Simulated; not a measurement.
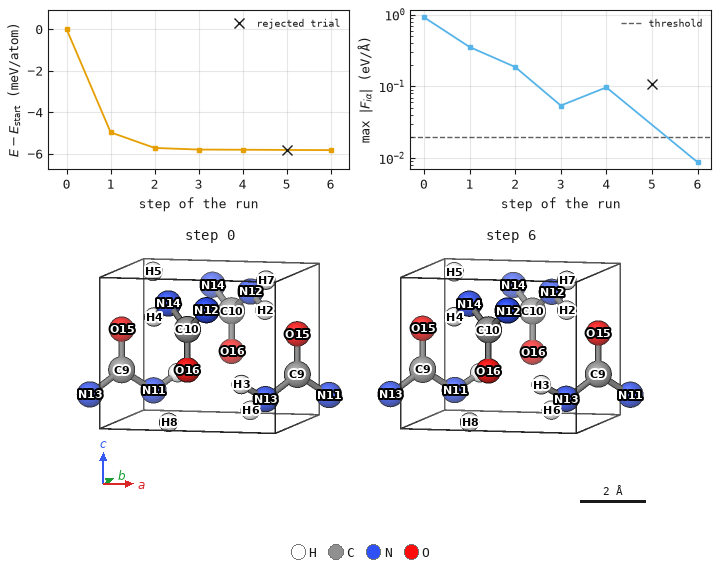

First and last geometry of a relaxation of crystalline H$_{4}$CN$_{2}$O (set up in P-42_1m), with the history of the run. Style: ball-and-stick. Shown: the cell of the calculation, slightly off an axis.

Method: DFT, PBE, plane-wave PAW, default files, scalar-relativistic. Set-up: plane-wave cutoff 420 eV; k-point mesh 4 × 4 × 5; occupations fermi dirac; smearing width 0.02 eV; no spin polarisation; atoms relaxed in a fixed cell; force threshold 0.02 eV/Å; at most 60 steps.

What do the curves and the structures tell?

Answer. It converged. The energy falls by 5.8 meV per atom in 5 accepted moves (6 points after the start). Largest force component: 0.92 eV/Å at the start, 0.0088 eV/Å at the end. The line search rejected the trial step at point 5 of the run, counted from 0. The largest moves, 0.040 Å, are those of H atoms. Largest moves by element: H 0.040 Å, O 0.026 Å, N 0.013 Å, C 0.010 Å. The cell doesn't change. Some distances before and after: H–N 1.001 → 1.021 Å, C–O 1.256 → 1.273 Å, C–N 1.340 → 1.349 Å. The space group stays P-42_1m (No. 113).

```csv
step,"E − E(0), meV/atom","largest force component, eV/Å",note
0,0.00,0.9204,
1,-4.96,0.3546,
2,-5.71,0.1867,
3,-5.79,0.0542,
4,-5.80,0.0972,
5,-5.80,0.1079,rejected
6,-5.82,0.0088,
```

Cost: the run behind this (16 atoms in its input) took 45 s on one thread (processor not recorded). Launch command: `dft run input.yaml --threads 1 --pin off --max-ram 2560MiB --backend cpu --events-out ev --progress --plain --runs-dir out`. The program was a development build.
